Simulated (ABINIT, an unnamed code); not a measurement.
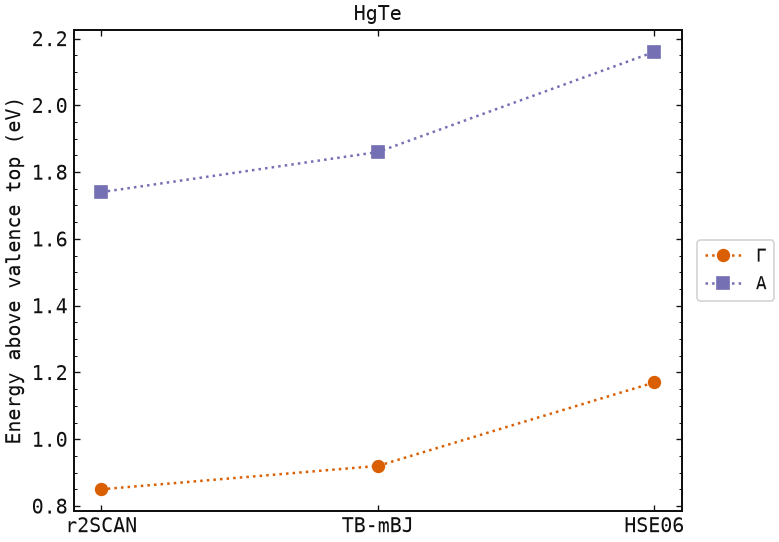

Lowest conduction level at each named k point, counted from the valence-band top at A, by several methods on one cell of HgTe, space group P3_121, 6 atoms in the cell; a = 4.655 Å, c = 10.423 Å (hexagonal axes). All runs are without spin-orbit coupling and carry no moments.

How do the methods rank at Γ?

Answer. From low to high: r2SCAN 0.85, TB-mBJ 0.92, HSE06 1.17 eV. Too close to rank are r2SCAN against TB-mBJ (different potentials).

Do the methods agree on which of these conduction levels is lowest?

Answer. Yes: all put it at Γ.

| method | program | Γ (eV) | A (eV) |
| --- | --- | --- | --- |
| r2SCAN | ABINIT | 0.85 | 1.74 |
| TB-mBJ | ABINIT | 0.92 | 1.86 |
| HSE06 | unnamed code | 1.17 | 2.16 |

Settings. r2SCAN: JTH PAW PBE v2.0, 5×5×2 k mesh, 626 eV cutoff, Fermi-Dirac smearing of 0.05 eV (ABINIT 10.8.3 (patched build)). TB-mBJ: JTH PAW LDA v2.0, 5×5×2 k mesh, 626 eV cutoff, Fermi-Dirac smearing of 0.05 eV (ABINIT). HSE06: unnamed-code PAW, 4×4×2 k mesh, 420 eV cutoff, Fermi-Dirac smearing of 0.05 eV (unnamed code).

The runs come from different programs and meshes, which adds differences of its own. The PAW data sets were made with another functional. Spin-orbit coupling is left out, which matters for Hg and Te. The usual form of HgTe is zincblende. LDA, GGA and most meta-GGA functionals understate gaps. TB-mBJ: the constant c of TB-mBJ comes from the pseudo density here, which moves gaps by up to 0.3 eV between sets of potentials. HSE06: the k mesh is thin for exact exchange.

Wall times with 6 atoms in the input: HSE06 band structure in the unnamed code, 82 s on one NVIDIA H100 GPU, with 2 threads of AMD EPYC 7R13 (Zen 3). The times give a sense of scale. The hosts were shared, so the times are rough. The unnamed code was a development build.
